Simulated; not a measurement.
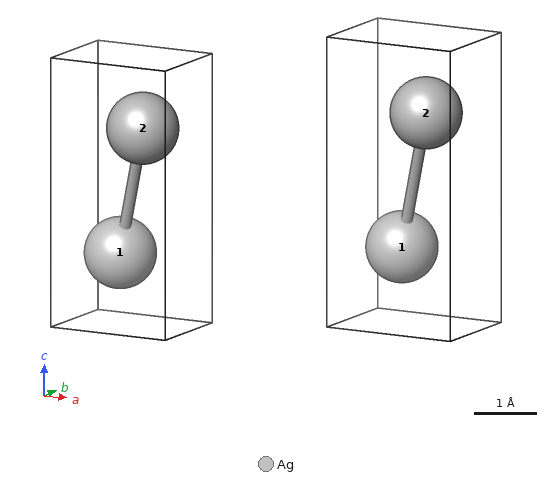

Two geometries of a crystal of Ag (a generated structure, set up in P6_3/mmc) (coarse preliminary run), drawn at one scale. One is the start of a relaxation, the other its converged end. The picture is a ball-and-stick view of the cell of the calculation, seen slightly off an axis.

Computed with DFT r2SCAN, scalar-relativistic, plane waves, PAW. (plane-wave cutoff 500 eV; k-point mesh 12 × 12 × 4; occupations gaussian; smearing width 0.1 eV; no spin polarisation; cell and atoms relaxed; force threshold 0.05 eV/Å; at most 60 steps)

Question: Which geometry has the lower energy?

Answer: The right one is the relaxed one. Case: Cu → Ag on all its sites, cell and atoms relaxed. After 3 accepted moves (4 points after the start) the energy has fallen by 371 meV per atom. All forces vanish by symmetry, so only the cell relaxes. The pressure goes from 42.95 to −0.19 GPa. The SCF was repeated once at an unchanged geometry on a basis and grid sized afresh for the cell, which shifted the energy by 4.0 meV per atom at most. The atoms keep their places relative to the cell (all moves are under 0.005 Å). The drawn cell changes as follows: a = b 2.697 → 2.913 Å (+8.0 %), c 4.401 → 4.741 Å (+7.7 %); the volume changes by +25.7 %. Among the contacts that change: Ag1–Ag1 2.697 → 2.913 Å. The space group stays P6_3/mmc (No. 194).

A run of the r2SCAN cell relaxation behind this (2 atoms in its input) took 25 s of wall time on one thread of Arm Neoverse V2, with a peak memory of 0.43 GiB. Command: `dft run input.yaml --threads 1 --pin off --max-ram 2560MiB --backend cpu --events-out ev --progress --plain --runs-dir out`. The host was shared, and the program was a development build.
